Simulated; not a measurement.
**What a change does: geometry relaxation on Ga$_{2}$O$_{3}$**

System: Ga$_{2}$O$_{3}$ (C2/m, 10 atoms in the cell).
Method of the first run: Kohn-Sham DFT of a periodic cell, PBEsol, built-in PAW, no spin polarisation.

The structure derives from an entry of the Crystallography Open Database. Text and figures count atoms from 1; the logs count them from 0 in places.

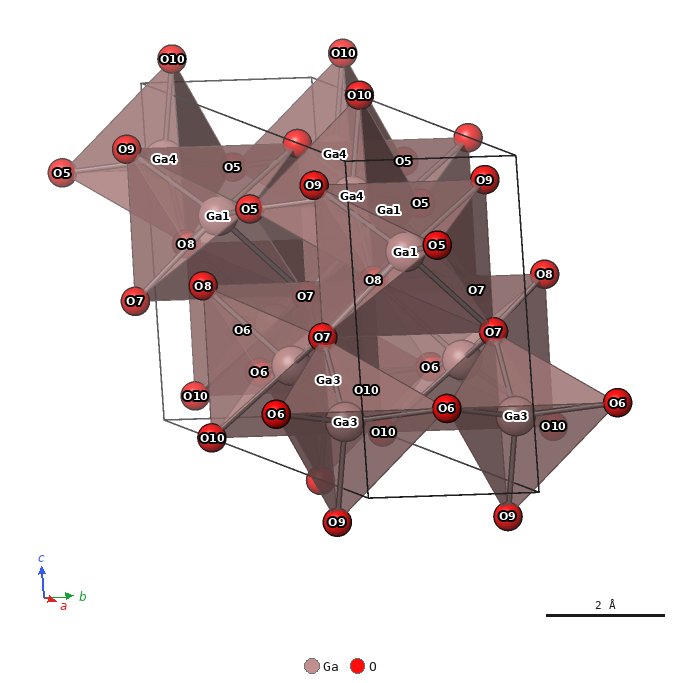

**Figure 1.** The starting structure (polyhedral view of the cell 2 times as large as that of the calculation, set on its symmetry axes, seen slightly off an axis; polyhedra are completed across the faces of the cell; atoms are numbered from 1 in the order of the input).

### Input, the first run
```yaml
crystal:
  lattice:
    - [6.107, -1.51855, 0.0]
    - [6.107, 1.51855, 0.0]
    - [-1.3859888959, 0.0, 5.630008738]
  atoms:
    - { symbol: Ga, position: [0.34134, 0.34134, 0.68598] }
    - { symbol: Ga, position: [0.65866, 0.65866, 0.31402] }
    - { symbol: Ga, position: [0.9095, 0.9095, 0.2054] }
    - { symbol: Ga, position: [0.0905, 0.0905, 0.7946] }
    - { symbol: O, position: [0.5041, 0.5041, 0.7434] }
    - { symbol: O, position: [0.4959, 0.4959, 0.2566] }
    - { symbol: O, position: [0.8267, 0.8267, 0.4368] }
    - { symbol: O, position: [0.1733, 0.1733, 0.5632] }
    - { symbol: O, position: [0.8355, 0.8355, 0.8902] }
    - { symbol: O, position: [0.1645, 0.1645, 0.1098] }
hamiltonian:
  xc: pbesol
  pseudopotentials: { kind: paw }
kpoints:
  mp_grid: { grid: [9, 9, 5] }
scf:
  occupations: { method: fermi_dirac, width: 0.05 }
output:
  forces: true
  stress: true
relax:
  f_tol: 0.01
  max_steps: 40
  cell: { stress_tol: 0.05 }
```

Command:
```bash
dft run input.yaml --threads 4 --pin off --max-ram 11264MiB --backend cpu --events-out ev --progress --plain --runs-dir out
```

Hardware: 4 threads of Intel Xeon @ 2.70GHz, 189 GiB of memory available, shared host.

### Output, shortened to warnings, some set-up lines, iterations and results (the first run)
```
Basis set: ecut = 420 eV, 2037 PW (Γ), FFT grids on a1−a2, a2, a3, exchange–correlation on 48×90×80 points (8 copies of the dense FFT grid, shifted against one another)
Symmetry: 4 space group operations
k-points: 115 of 405
Initial density: superposition of atomic densities (neutral atoms: chi_scale 0, normalization atom), corrected by the library's trained network
[...]
SCF iter   1: F=—  HF=-18341.878985 eV  |F-HF|=—  |Δ(HF+E_count)|=         —  Δρ=1.64e-2  dr2=2.16e-1  ethr=1.77e-3  ⟨swp⟩=6.1  Hψ=22938  notcnv=0  defer=54
SCF iter   2: F=—  HF=-18341.816124 eV  |F-HF|=—  |Δ(HF+E_count)|=   6.29e-2  Δρ=2.14e-3  dr2=2.74e-3  ethr=2.45e-4  ⟨swp⟩=2.0  Hψ=9541  notcnv=0  defer=448
SCF iter   3: F=—  HF=-18341.816189 eV  |F-HF|=—  |Δ(HF+E_count)|=   6.49e-5  Δρ=1.12e-3  dr2=8.64e-4  ethr=3.11e-6  ⟨swp⟩=2.2  Hψ=8933  notcnv=0  defer=448
SCF iter   4: F=—  HF=-18341.816376 eV  |F-HF|=—  |Δ(HF+E_count)|=   1.87e-4  Δρ=4.39e-4  dr2=1.56e-4  ethr=9.82e-7  ⟨swp⟩=2.3  Hψ=10612  notcnv=0  defer=448
SCF iter   5: F=—  HF=-18341.816315 eV  |F-HF|=—  |Δ(HF+E_count)|=   6.06e-5  Δρ=1.12e-4  dr2=1.20e-5  ethr=1.77e-7  ⟨swp⟩=2.0  Hψ=10120  notcnv=0  defer=448
[... 56 lines ...]
SCF iter   3: F=—  HF=-18341.827324 eV  |F-HF|=—  |Δ(HF+E_count)|=   1.52e-6  Δρ=5.11e-6  dr2=1.93e-9  ethr=1.44e-11  ⟨swp⟩=2.9  Hψ=10751  notcnv=0
SCF iter   4: F=—  HF=-18341.827324 eV  |F-HF|=—  |Δ(HF+E_count)|=   1.06e-7  Δρ=4.42e-7  dr2=1.56e-10  ethr=2.20e-12  ⟨swp⟩=2.0  Hψ=10600  notcnv=0
SCF iter   5: F=-18341.827324 eV  HF=-18341.827324 eV  |F-HF|=2.58e-10  |Δ(HF+E_count)|=  4.00e-11  Δρ=2.89e-7  dr2=4.32e-11  ethr=1.00e-12  ⟨swp⟩=4.0  Hψ=21092  notcnv=0
SCF 8 converged in 5 iterations: F = -18341.827324 eV  dr2 = 4.32e-11
relax step   8: F+E_penalty+E_count = -18341.82732424 eV  Δ(F+E_penalty+E_count) = -3.079e-4 eV  max|allowed force component| = 1.945e-3 eV/Å  Δτ_max = 0.0000 Å  P = +0.004 …
basis re-selected at this cell: Δ(F+E_penalty+E_count) = -3.079e-4 eV, ΔP = +0.002 GPa vs the last step (what re-selecting the basis moved, of the pressure what is left beyond the Pulay correction that the steps carried, after the strain that the cell walked since its last selection, with what the …
SCF converged after 5 iterations
Free energy (F): -18341.827324 eV
Harris-Foulkes:  -18341.827324 eV  (|F-HF|=2.58e-10)
Internal energy: -18341.827324 eV  (E = F + TS)
E sigma→0 (E₀):  -18341.827324 eV
Fermi energy:    9.145374 eV
--- Per-component energies (eV) ---
  E_band       = -114.570806
  E_kinetic    = 1515.426148
  E_local      = -9119.138872  (includes V_loc(G=0)·N_el)
  E_nonlocal   = 2026.546079
  E_hartree    = 4084.971483
  E_xc         = -704.535398
  E_vxc        = -786.372103  (∫ρ·V_xc dr)
  E_paw        = -8749.000933  (= ΣΔE_a)
  E_vpaw       = -1920.989461  (= ΣTr[D̂ρ^β])
  E_aug_tail   = 0.014235  (compensation charges beyond the density's cutoff)
  E_ewald      = -7399.773705
  E_core_change = 3.663639  (= ΣΔE_core)
  E_smearing   = -0.000000  (= −TS)
  E_closure    = -0.000000  (closes the sum)
  Σ components = -18341.827324   (vs F -18341.827324, Δ=0.00e0)
--- Forces (eV/Å), atoms counted from 1 ---
  atom   1  Ga     0.00061851     0.00000000    -0.00078474
  atom   2  Ga    -0.00061851     0.00000000     0.00078474
  atom   3  Ga     0.00194536    -0.00000000     0.00140843
  atom   4  Ga    -0.00194536     0.00000000    -0.00140843
  atom   5  O      0.00118970     0.00000000     0.00020598
  atom   6  O     -0.00118970     0.00000000    -0.00020598
  atom   7  O     -0.00031688     0.00000000    -0.00069531
  atom   8  O      0.00031688     0.00000000     0.00069531
  atom   9  O     -0.00092329     0.00000000     0.00054689
  atom  10  O      0.00092329     0.00000000    -0.00054689
  max |Σ_I F_I| component: 1.08e-19 eV/Å
--- Stress (GPa, compression-positive) ---
        0.005234       0.000000      -0.001355
        0.000000      -0.000601       0.000000
       -0.001355       0.000000       0.007236
  P = ⅓ Tr σ = 0.0040 GPa (0.040 kbar)
--- Relaxed structure (6 steps of the walk, 5 accepted, 2 SCFs on fresh bases) ---
  F+E_penalty+E_count = -18341.82732424 eV   max|allowed force component| = 1.945e-3 eV/Å   (the final SCF, on the basis selected at the relaxed cell)
[...]
```

The second run used a changed input.

### The two runs side by side

| quantity | the first run | the second run |
| --- | --- | --- |
| outcome | converged | converged |
| free energy per atom (eV) | −1834.1827 | −1834.3514 |
| pressure (GPa) | 0.00 | 0.00 |
| volume per atom (Å³) | 10.56 | 10.40 |
| largest force (eV/Å) | 0.002 | 0.001 |
| SCF iterations | 50 | 45 |
| irreducible k-points | 115 | 115 |
| wall time (shared host) | 68 s | 79 s |

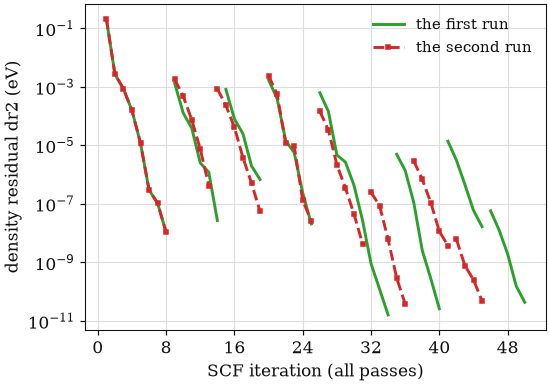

**Figure 2.** Convergence of the two runs: density residual dr2 against the SCF iteration. A break in a curve parts two SCF passes. The first run takes 50 iterations in all, and the second run takes 45.

What was changed in the input?

The change (lines with − go, lines with + come):
```diff
+  dispersion: d3bj
```

The total energies belong to different models, so their difference says nothing on which is more stable or more accurate. The volume per atom goes from 10.56 to 10.40 Å³. The SCF takes 45 iterations over all geometry steps against 50.

### Output, shortened to warnings, some set-up lines, iterations and results (the second run)
```
Basis set: ecut = 420 eV, 2037 PW (Γ), FFT grids on a1−a2, a2, a3, exchange–correlation on 48×90×80 points (8 copies of the dense FFT grid, shifted against one another)
Symmetry: 4 space group operations
k-points: 115 of 405
Initial density: superposition of atomic densities (neutral atoms: chi_scale 0, normalization atom), corrected by the library's trained network
[...]
SCF iter   1: F=—  HF=-18343.572054 eV  |F-HF|=—  |Δ(HF+E_count)|=         —  Δρ=1.64e-2  dr2=2.16e-1  ethr=1.77e-3  ⟨swp⟩=6.1  Hψ=22938  notcnv=0  defer=54
SCF iter   2: F=—  HF=-18343.509192 eV  |F-HF|=—  |Δ(HF+E_count)|=   6.29e-2  Δρ=2.14e-3  dr2=2.74e-3  ethr=2.45e-4  ⟨swp⟩=2.0  Hψ=9541  notcnv=0  defer=448
SCF iter   3: F=—  HF=-18343.509257 eV  |F-HF|=—  |Δ(HF+E_count)|=   6.49e-5  Δρ=1.12e-3  dr2=8.64e-4  ethr=3.11e-6  ⟨swp⟩=2.2  Hψ=8933  notcnv=0  defer=448
SCF iter   4: F=—  HF=-18343.509444 eV  |F-HF|=—  |Δ(HF+E_count)|=   1.87e-4  Δρ=4.39e-4  dr2=1.56e-4  ethr=9.82e-7  ⟨swp⟩=2.3  Hψ=10612  notcnv=0  defer=448
SCF iter   5: F=—  HF=-18343.509383 eV  |F-HF|=—  |Δ(HF+E_count)|=   6.06e-5  Δρ=1.12e-4  dr2=1.20e-5  ethr=1.77e-7  ⟨swp⟩=2.0  Hψ=10120  notcnv=0  defer=448
[... 51 lines ...]
SCF iter   2: F=—  HF=-18343.514468 eV  |F-HF|=—  |Δ(HF+E_count)|=   3.83e-5  Δρ=1.58e-6  dr2=7.66e-10  ethr=6.98e-12  ⟨swp⟩=3.0  Hψ=12109  notcnv=0
SCF iter   3: F=—  HF=-18343.514468 eV  |F-HF|=—  |Δ(HF+E_count)|=  5.24e-10  Δρ=8.05e-7  dr2=2.55e-10  ethr=1.00e-12  ⟨swp⟩=4.0  Hψ=21488  notcnv=0
SCF iter   4: F=-18343.514468 eV  HF=-18343.514468 eV  |F-HF|=4.37e-11  |Δ(HF+E_count)|=  2.26e-10  Δρ=2.52e-7  dr2=4.85e-11  ethr=1.00e-12  ⟨swp⟩=4.0  Hψ=20718  notcnv=0
SCF 8 converged in 4 iterations: F = -18343.514468 eV  dr2 = 4.85e-11
relax step   8: F+E_penalty+E_count = -18343.51446790 eV  Δ(F+E_penalty+E_count) = +1.052e-4 eV  max|allowed force component| = 8.079e-4 eV/Å  Δτ_max = 0.0000 Å  P = -0.001 …
basis re-selected at this cell: Δ(F+E_penalty+E_count) = +1.052e-4 eV, ΔP = -0.001 GPa vs the last step (what re-selecting the basis moved, of the pressure what is left beyond the Pulay correction that the steps carried, after the strain that the cell walked since its last selection, with what the …
SCF converged after 4 iterations
Free energy (F): -18343.514468 eV
Harris-Foulkes:  -18343.514468 eV  (|F-HF|=4.37e-11)
Internal energy: -18343.514468 eV  (E = F + TS)
E sigma→0 (E₀):  -18343.514468 eV
Fermi energy:    9.419894 eV
--- Per-component energies (eV) ---
  E_band       = -96.143959
  E_kinetic    = 1517.899571
  E_local      = -9048.512869  (includes V_loc(G=0)·N_el)
  E_nonlocal   = 2026.966650
  E_hartree    = 4057.985258
  E_xc         = -705.420247
  E_vxc        = -787.533768  (∫ρ·V_xc dr)
  E_paw        = -8749.129961  (= ΣΔE_a)
  E_vpaw       = -1920.948433  (= ΣTr[D̂ρ^β])
  E_aug_tail   = 0.014272  (compensation charges beyond the density's cutoff)
  E_ewald      = -7445.280416
  E_disp       = -1.700365  (pairwise vdW)
  E_core_change = 3.663639  (= ΣΔE_core)
  E_smearing   = -0.000000  (= −TS)
  E_closure    = 0.000000  (closes the sum)
  Σ components = -18343.514468   (vs F -18343.514468, Δ=0.00e0)
--- Forces (eV/Å), atoms counted from 1 ---
  atom   1  Ga     0.00025137     0.00000000     0.00070122
  atom   2  Ga    -0.00025137     0.00000000    -0.00070122
  atom   3  Ga     0.00001328     0.00000000     0.00012336
  atom   4  Ga    -0.00001328     0.00000000    -0.00012336
  atom   5  O     -0.00047406     0.00000000    -0.00001374
  atom   6  O      0.00047406     0.00000000     0.00001374
  atom   7  O     -0.00064221     0.00000000     0.00054045
  atom   8  O      0.00064221     0.00000000    -0.00054045
  atom   9  O      0.00003305     0.00000000    -0.00080788
  atom  10  O     -0.00003305     0.00000000     0.00080788
  max |Σ_I F_I| component: 1.08e-19 eV/Å
--- Stress (GPa, compression-positive) ---
       -0.000815       0.000000      -0.000658
        0.000000       0.000116      -0.000000
       -0.000658      -0.000000      -0.001091
  P = ⅓ Tr σ = -0.0006 GPa (-0.006 kbar)
--- Relaxed structure (6 steps of the walk, 6 accepted, 2 SCFs on fresh bases) ---
[...]
```
